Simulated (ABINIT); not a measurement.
# Fe (Im-3m) in ABINIT: convergence with cutoff

Aim: find how far cutoff must go before the results for Fe settle, at r2SCAN. This setting moves, with any that are tied to it; all else stays.

All numbers are computed with ABINIT 10.8.3 (patched build); they aren't measurements. Logs are shortened: lines on timing, memory, paths and dates and some standing lists are left out, and cuts for length are marked. The log counts tension as positive stress, the text compression.

### 1 The structure

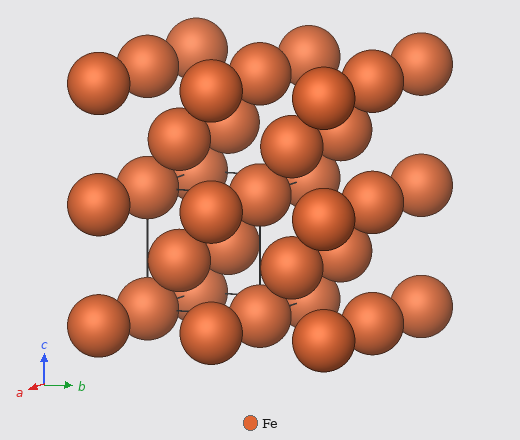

The structure, seen slightly off an axis (iron orange).

### 2 With cutoff 12.5 Ha

run.abi reads:

```
pp_dirpath "./"
pseudos "Fe.GGA_PBE-JTH.xml"

acell 4.7230856957 4.7230856957 4.7230856957
rprim
    -0.5773502692     0.5773502692     0.5773502692
     0.5773502692    -0.5773502692     0.5773502692
     0.5773502692     0.5773502692    -0.5773502692
ntypat 1
znucl 26
natom 1
typat 1
xred
     0.0000000000     0.0000000000     0.0000000000

ecut 340.142328 eV
pawecutdg 74.4

kptopt 1
ngkpt 9 9 9
nshiftk 1
shiftk 0.0 0.0 0.0

ixc -497498
usekden 1
pawxcdev 0

nband 13
occopt 3
tsmear 0.05 eV

nsppol 2
spinat
     0.0000000000     0.0000000000     3.0000000000

nstep 100
tolvrs 1.0e-7

iomode 3
prtwf 0
prtden 0
prteig 0
prtebands 0
enunit 2
```

Potentials or basis: JTH PAW PBE v2.0.

Run with:

```sh
> abinit run.abi > log 2>&1
```

run.abo:

```text
.Version 10.8.3 of ABINIT
 Symmetries : space group Im -3 m (#229); Bravais cI (body-center cubic)
================================================================================
 Values of the parameters that define the memory need of the present run
     intxc =       0    ionmov =       0      iscf =      17    lmnmax =      18
     lnmax =       6     mgfft =      16  mpssoang =       3    mqgrid =    3001
     natom =       1  nloc_mem =       2    nspden =       2   nspinor =       1
    nsppol =       2      nsym =      48    n1xccc =       1    ntypat =       1
    occopt =       3   xclevel =       2
       mpw =         176          nfft =        4096          nkpt =          35
 PAW method is used; the additional fine FFT grid is defined by:
   mgfftf=        40    nfftf =     64000
================================================================================
================================================================================

--------------------------------------------------------------------------------
------------- Echo of variables that govern the present computation ------------
--------------------------------------------------------------------------------
 -outvars: echo values of preprocessed input variables --------
            acell      4.7230856957E+00  4.7230856957E+00  4.7230856957E+00 Bohr
              amu      5.58470000E+01
             ecut      1.25000000E+01 Hartree
           enunit           2
              ixc     -497498
         kptrlatt        9    0    0      0    9    0      0    0    9
          kptrlen      4.25077713E+01
            natom           1
            nband          13
            ngfft          16      16      16
          ngfftdg          40      40      40
             nkpt          35
           nspden           2
           nsppol           2
            nstep         100
             nsym          48
           ntypat           1
           occopt           3
        pawecutdg      7.44000000E+01 Hartree
         pawxcdev           0
           prtden           0
        prtebands           0
           prteig           0
          prtkden           1
            prtwf           0
            rprim     -5.7735026920E-01  5.7735026920E-01  5.7735026920E-01
                       5.7735026920E-01 -5.7735026920E-01  5.7735026920E-01
                       5.7735026920E-01  5.7735026920E-01 -5.7735026920E-01
          spgroup         229
           spinat      0.0000000000E+00  0.0000000000E+00  3.0000000000E+00
           tolvrs      1.00000000E-07
           tsmear      1.83746611E-03 Hartree
            typat      1
          usekden           1
           useylm           1
            znucl       26.00000

================================================================================

 chkinp: Checking input parameters for consistency.

================================================================================
== DATASET  1 ==================================================================

--- !DatasetInfo
iteration_state: {dtset: 1, }
dimensions: {natom: 1, nkpt: 35, mband: 13, nsppol: 2, nspinor: 1, nspden: 2, mpw: 176, }
cutoff_energies: {ecut:  12.5, pawecutdg:  74.4, }
electrons: {nelect:   1.60000000E+01, charge:   0.00000000E+00, occopt:   3.00000000E+00, tsmear:   1.83746611E-03, }
meta: {optdriver: 0, ionmov: 0, optcell: 0, iscf: 17, paral_kgb: 0, }
...

 Real(R)+Recip(G) space primitive vectors, cartesian coordinates (Bohr,Bohr^-1):
 R(1)= -2.7268748  2.7268748  2.7268748  G(1)=  0.0000000  0.1833601  0.1833601
 R(2)=  2.7268748 -2.7268748  2.7268748  G(2)=  0.1833601  0.0000000  0.1833601
 R(3)=  2.7268748  2.7268748 -2.7268748  G(3)=  0.1833601  0.1833601  0.0000000
 Unit cell volume ucvol=  8.1106486E+01 bohr^3
 Angles (23,13,12)=  1.09471221E+02  1.09471221E+02  1.09471221E+02 degrees

 Coarse grid specifications (used for wave-functions):

 getcut: wavevector=  0.0000  0.0000  0.0000  ngfft=  16  16  16
         ecut(hartree)=     12.500   => boxcut(ratio)=   2.13680
[... 108 lines left out ...]
 Total magnetization (from the atomic spheres):                2.753299
 Total magnetization (exact up - dn):                          2.584811

================================================================================

 ----iterations are completed or convergence reached----

 Mean square residual over all n,k,spin=   32.748E-09; max=  26.153E-06
 reduced coordinates (array xred) for    1 atoms
       0.000000000000      0.000000000000      0.000000000000
 rms dE/dt=  0.0000E+00; max dE/dt=  0.0000E+00; dE/dt below (all hartree)
    1       0.000000000000      0.000000000000      0.000000000000

 cartesian coordinates (angstrom) at end:
    1      0.00000000000000     0.00000000000000     0.00000000000000

 cartesian forces (hartree/bohr) at end:
    1     -0.00000000000000    -0.00000000000000    -0.00000000000000
 frms,max,avg= 0.0000000E+00 0.0000000E+00   0.000E+00  0.000E+00  0.000E+00 h/b

 cartesian forces (eV/Angstrom) at end:
    1     -0.00000000000000    -0.00000000000000    -0.00000000000000
 frms,max,avg= 0.0000000E+00 0.0000000E+00   0.000E+00  0.000E+00  0.000E+00 e/A
 length scales=  4.723085695700  4.723085695700  4.723085695700 bohr
              =  2.499349313611  2.499349313611  2.499349313611 angstroms
 Fermi (or HOMO) energy (hartree) =   0.31332   Average Vxc (hartree)=  -0.49327
 Magnetization (Bohr magneton)=  2.58481331E+00
 Total spin up =  9.29240665E+00   Total spin down =  6.70759335E+00
 Eigenvalues (hartree) for nkpt=  35  k points, SPIN UP:
 kpt#   1, nband= 13, wtk=  0.00137, kpt=  0.0000  0.0000  0.0000 (reduced coord)
  -3.07402   -1.76833   -1.76833   -1.76833    0.00052    0.20213    0.20213    0.20213
   0.24326    0.24326    1.23010    1.23010    1.23010
      occupation numbers for kpt#   1
   1.00000    1.00000    1.00000    1.00000    1.00000    1.00000    1.00000    1.00000
   1.00000    1.00000    0.00000    0.00000    0.00000
 prteigrs : prtvol=0 or 1, do not print more k-points.

 Eigenvalues (hartree) for nkpt=  35  k points, SPIN DOWN:
 kpt#   1, nband= 13, wtk=  0.00137, kpt=  0.0000  0.0000  0.0000 (reduced coord)
  -2.91815   -1.61296   -1.61296   -1.61296   -0.02308    0.32318    0.32318    0.32318
   0.40695    0.40695    1.21924    1.21924    1.21924
      occupation numbers for kpt#   1
   1.00000    1.00000    1.00000    1.00000    1.00000    0.00465    0.00465    0.00465
   0.00000    0.00000    0.00000    0.00000    0.00000
 prteigrs : prtvol=0 or 1, do not print more k-points.

 Fermi (or HOMO) energy (eV) =   8.52578   Average Vxc (eV)= -13.42260
 Eigenvalues (   eV  ) for nkpt=  35  k points, SPIN UP:
 kpt#   1, nband= 13, wtk=  0.00137, kpt=  0.0000  0.0000  0.0000 (reduced coord)
 -83.64822  -48.11861  -48.11861  -48.11861    0.01426    5.50018    5.50018    5.50018
   6.61957    6.61957   33.47264   33.47264   33.47264
 prteigrs : prtvol=0 or 1, do not print more k-points.

 Eigenvalues (   eV  ) for nkpt=  35  k points, SPIN DOWN:
 kpt#   1, nband= 13, wtk=  0.00137, kpt=  0.0000  0.0000  0.0000 (reduced coord)
 -79.40698  -43.89095  -43.89095  -43.89095   -0.62798    8.79410    8.79410    8.79410
  11.07371   11.07371   33.17734   33.17734   33.17734
 prteigrs : prtvol=0 or 1, do not print more k-points.

--- !EnergyTerms
iteration_state     : {dtset: 1, }
comment             : Components of total free energy in Hartree
kinetic             :  1.20909355076281E+01
hartree             :  2.43961468009149E+01
xc                  : -3.20783931910718E+00
Ewald energy        : -8.54131406952493E+01
psp_core            :  6.13120124502899E+00
local_psp           : -6.69853574351838E+01
PAW spherical_terms : -7.08884986680324E+00
internal            : -1.20076903762772E+02
'-kT*entropy'       : -1.83101357813853E-04
total_energy        : -1.20077086864129E+02
total_energy_eV     : -3.26746398995203E+03
...

--- !EnergyTermsDC
iteration_state     : {dtset: 1, }
comment             : '"Double-counting" decomposition of free energy'
band_energy         : -1.44349383007488E+01
Ewald energy        : -8.54131406952493E+01
psp_core            :  6.13120124502899E+00
xc_dc               : -2.31826018926074E+01
PAW spherical_terms : -3.17741682844385E+00
internal            : -1.20076896472020E+02
'-kT*entropy'       : -1.83101357813853E-04
total_energy_dc     : -1.20077079573378E+02
total_energy_dc_eV  : -3.26746379156059E+03
...

--- !EnergyTermsWithPAWCore
iteration_state     : {dtset: 1, }
comment             : 'Components of total free energy, including PAW core contributions'
Total energy        : -1.27297273561522E+03
Total energy DC     : -1.27297272832447E+03
Total energy (eV)   : -3.46393527894288E+04
Total energy DC (eV): -3.46393525910373E+04
...

 Cartesian components of stress tensor (hartree/bohr^3)
  sigma(1 1)=  3.29872121E-04  sigma(3 2)=  0.00000000E+00
  sigma(2 2)=  3.29872121E-04  sigma(3 1)=  0.00000000E+00
  sigma(3 3)=  3.29872121E-04  sigma(2 1)=  0.00000000E+00

-Cartesian components of stress tensor (GPa)         [Pressure= -9.7052E+00 GPa]
- sigma(1 1)=  9.70517286E+00  sigma(3 2)=  0.00000000E+00
- sigma(2 2)=  9.70517286E+00  sigma(3 1)=  0.00000000E+00
- sigma(3 3)=  9.70517286E+00  sigma(2 1)=  0.00000000E+00

== END DATASET(S) ==============================================================
================================================================================

 -outvars: echo values of variables after computation  --------
            acell      4.7230856957E+00  4.7230856957E+00  4.7230856957E+00 Bohr
           etotal     -1.2007707957E+02
            fcart     -0.0000000000E+00 -0.0000000000E+00 -0.0000000000E+00
            rprim     -5.7735026920E-01  5.7735026920E-01  5.7735026920E-01
                       5.7735026920E-01 -5.7735026920E-01  5.7735026920E-01
                       5.7735026920E-01  5.7735026920E-01 -5.7735026920E-01
           strten      3.2987212051E-04  3.2987212051E-04  3.2987212051E-04
                       0.0000000000E+00  0.0000000000E+00  0.0000000000E+00
 Calculation completed.
```

Run time: 60 s. Hardware: 1 thread of Arm Neoverse N1, shared host; peak memory 0.12 GiB.

Results:

```
Free energy                                           : -3267.4638 eV
Band gap on the k mesh                                : none (metal or under the smearing width)
Net moment                                            : 2.58 μB per cell
Site moments                                          : Fe +2.75 μB
Valence electrons inside the program's atomic spheres : Fe 14.32 (radii [1.1194] Å)
```

### 3 With cutoff 15.5 Ha

run.abi, as its differences from that of step 2:

```diff
@@ -15,3 +15,3 @@
 
-ecut 340.142328 eV
+ecut 421.776487 eV
 pawecutdg 74.4
```

Potentials or basis: JTH PAW PBE v2.0.

Run with:

```sh
> abinit run.abi > log 2>&1
```

It took 78 s on 1 thread of Arm Neoverse N1, shared host; peak memory 0.12 GiB.

Results (log left out):

- Free energy: -3267.5329 eV
- Band gap on the k mesh: none (metal or under the smearing width)
- Net moment: 2.59 μB per cell
- Site moments: Fe +2.75 μB
- Valence electrons inside the program's atomic spheres: Fe 14.32 (radii [1.1194] Å)

### 4 With cutoff 18.5 Ha

run.abi, as its differences from that of step 3:

```diff
@@ -15,3 +15,3 @@
 
-ecut 421.776487 eV
+ecut 503.410646 eV
 pawecutdg 74.4
```

Run with:

```sh
> abinit run.abi > log 2>&1
```

It took 87 s on 1 thread of Arm Neoverse N1, shared host; peak memory 0.13 GiB.

It converged, with:

| Property | Result |
| --- | --- |
| Free energy | -3267.6759 eV |
| Band gap on the k mesh | none (metal or under the smearing width) |
| Net moment | 2.59 μB per cell |
| Site moments | Fe +2.75 μB |
| Valence electrons inside the program's atomic spheres | Fe 14.32 (radii [1.1194] Å) |

### 5 With cutoff 21.5 Ha

run.abi, as its differences from that of step 4:

```diff
@@ -15,3 +15,3 @@
 
-ecut 503.410646 eV
+ecut 585.044804 eV
 pawecutdg 74.4
```

Run with:

```sh
> abinit run.abi > log 2>&1
```

It took 80 s on 1 thread of Arm Neoverse N1, shared host; peak memory 0.13 GiB.

Results (log left out):

```yaml
Free_energy: -3267.7512 eV
Band_gap_on_the_k_mesh: none (metal or under the smearing width)
Net_moment: 2.59 μB per cell
Site_moments: Fe +2.76 μB
Valence_electrons_inside_the_program's_atomic_spheres: Fe 14.32 (radii [1.1194] Å)
```

### 6 With cutoff 26.5 Ha

run.abi, as its differences from that of step 5:

```diff
@@ -15,3 +15,3 @@
 
-ecut 585.044804 eV
+ecut 721.101736 eV
 pawecutdg 74.4
```

Potentials or basis: JTH PAW PBE v2.0.

Run with:

```sh
> abinit run.abi > log 2>&1
```

It took 2.3 min on 1 thread of Arm Neoverse N1, shared host; peak memory 0.14 GiB.

It converged, with:

- Free energy: -3267.7655 eV
- Pressure: -6.5 GPa
- Band gap on the k mesh: none (metal or under the smearing width)
- Net moment: 2.59 μB per cell
- Site moments: Fe +2.76 μB
- Valence electrons inside the program's atomic spheres: Fe 14.32 (radii [1.1194] Å)

### 7 With cutoff 31 Ha

run.abi, as its differences from that of step 6:

```diff
@@ -15,3 +15,3 @@
 
-ecut 721.101736 eV
+ecut 843.552974 eV
 pawecutdg 74.4
```

Run with:

```sh
> abinit run.abi > log 2>&1
```

It took 2.6 min on 1 thread of Arm Neoverse N1, shared host; peak memory 0.14 GiB.

Results (log left out):

```
Free energy                                           : -3267.7718 eV
Pressure                                              : -6.9 GPa
Band gap on the k mesh                                : none (metal or under the smearing width)
Net moment                                            : 2.59 μB per cell
Site moments                                          : Fe +2.76 μB
Valence electrons inside the program's atomic spheres : Fe 14.32 (radii [1.1194] Å)
```

### 8 With cutoff 35.5 Ha

run.abi, as its differences from that of step 7:

```diff
@@ -15,3 +15,3 @@
 
-ecut 843.552974 eV
+ecut 966.004212 eV
 pawecutdg 74.4
```

Run with:

```sh
> abinit run.abi > log 2>&1
```

Run time: 3.1 min. Hardware: 1 thread of Arm Neoverse N1, shared host; peak memory 0.14 GiB.

The run converged. Its results:

| Quantity | Value |
| --- | --- |
| Free energy | -3267.7783 eV |
| Pressure | -6.7 GPa |
| Band gap on the k mesh | none (metal or under the smearing width) |
| Net moment | 2.59 μB per cell |
| Site moments | Fe +2.76 μB |
| Valence electrons inside the program's atomic spheres | Fe 14.32 (radii [1.1194] Å) |

### 9 With cutoff 42 Ha

run.abi, as its differences from that of step 8:

```diff
@@ -15,3 +15,3 @@
 
-ecut 966.004212 eV
+ecut 1142.878222 eV
 pawecutdg 74.4
```

Potentials or basis: JTH PAW PBE v2.0.

Run with:

```sh
> abinit run.abi > log 2>&1
```

Run time: 4 min. Hardware: 1 thread of Arm Neoverse N1, shared host; peak memory 0.15 GiB.

It converged, with:

| Item | Value |
| --- | --- |
| Free energy | -3267.7803 eV |
| Pressure | -6.4 GPa |
| Band gap on the k mesh | none (metal or under the smearing width) |
| Net moment | 2.59 μB per cell |
| Site moments | Fe +2.76 μB |
| Valence electrons inside the program's atomic spheres | Fe 14.32 (radii [1.1194] Å) |

### 10 With cutoff 49.5 Ha

run.abi, as its differences from that of step 9:

```diff
@@ -15,3 +15,3 @@
 
-ecut 1142.878222 eV
+ecut 1346.963619 eV
 pawecutdg 74.4
```

Run with:

```sh
> abinit run.abi > log 2>&1
```

Wall time 4.5 min (1 thread of Arm Neoverse N1, shared host); peak memory 0.16 GiB.

It converged, with:

| Property | Result |
| --- | --- |
| Free energy | -3267.7810 eV |
| Pressure | -6.4 GPa |
| Band gap on the k mesh | none (metal or under the smearing width) |
| Net moment | 2.59 μB per cell |
| Site moments | Fe +2.76 μB |
| Valence electrons inside the program's atomic spheres | Fe 14.32 (radii [1.1194] Å) |

### 11 Summary

```csv
cutoff,"energy less the tightest run, at zero smearing (meV/atom)",SCF cycles,CPU time (s),peak memory (GiB)
12.5 Ha,317.18,16,60,0.12
15.5 Ha,248.13,16,78,0.12
18.5 Ha,105.14,16,86,0.13
21.5 Ha,29.84,14,80,0.13
26.5 Ha,15.53,16,140,0.14
31 Ha,9.23,17,150,0.14
35.5 Ha,2.73,15,190,0.14
42 Ha,0.72,15,240,0.15
49.5 Ha,0.00,16,270,0.16
```

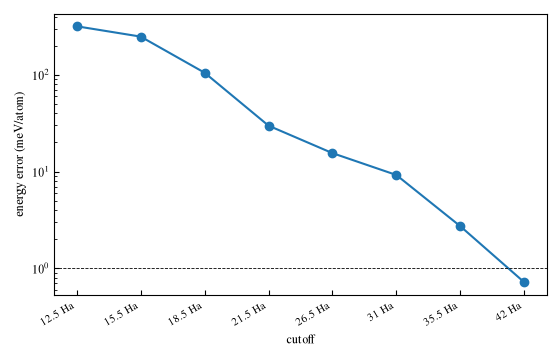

Size of the energy error against the tightest run, which is left out; errors under 0.01 meV/atom are drawn at 0.01, and the dashed line marks 1 meV/atom.

Against the tightest run, the energy stays within 1 meV/atom from 42 Ha on. The tightest run that finished is the yardstick and may itself not be fully converged.

Caveats: totals of a meta-GGA on PAW files have another zero than those of a GGA; the PAW data sets were made with another functional, which shifts forces and pressure a little.
